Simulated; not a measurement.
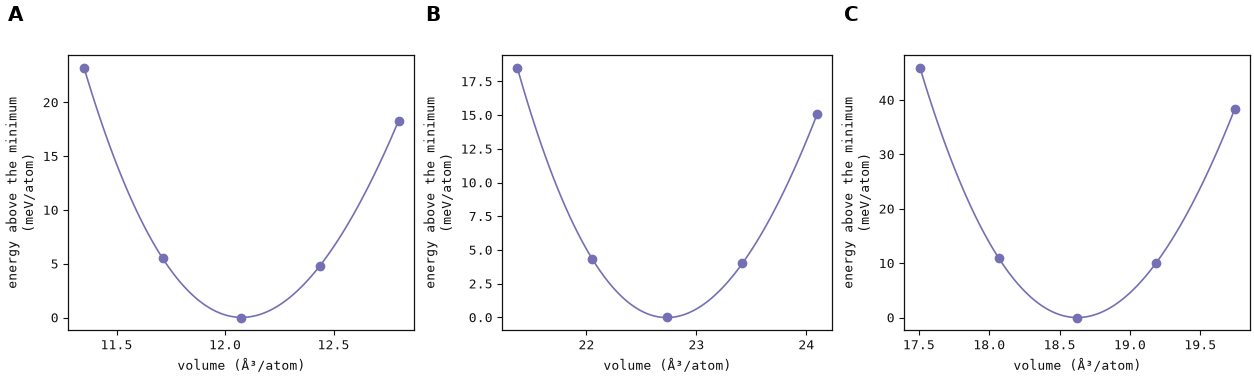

Each panel shows the energy above the minimum against volume for one of these solids: AlCu₃, Pm-3m (No. 221); Ta, Fm-3m (No. 225); ZnSe, F-43m (No. 216).

Method: third-order Birch-Murnaghan fit to density functional energies at scaled volumes of the given relaxed cell, shape and atoms relaxed at each volume (as far as symmetry leaves them free); energies count from the fitted minimum; plane waves with PAW datasets, Γ-centred k mesh. Level: r2SCAN, no spin polarisation.

Question: Match the panels to the solids.

Answer: A is AlCu₃ (energy above the minimum from 0.0 meV/atom to 23.2 meV/atom, V0 12.08 Å³/atom, B0 151 GPa); B is ZnSe (energy above the minimum from 0.0 meV/atom to 18.5 meV/atom, V0 22.73 Å³/atom, B0 65.3 GPa); C is Ta (energy above the minimum from 0.0 meV/atom to 45.9 meV/atom, V0 18.63 Å³/atom, B0 200 GPa).

Run times: 15 of the runs behind this needed 5.7 to 90 s of wall time each (median 7.3 s), on 1 to 2 threads of Arm Neoverse V1 or Intel Xeon 6975P-C (Granite Rapids). The hosts were shared, so the times are rough. The program was a development build.
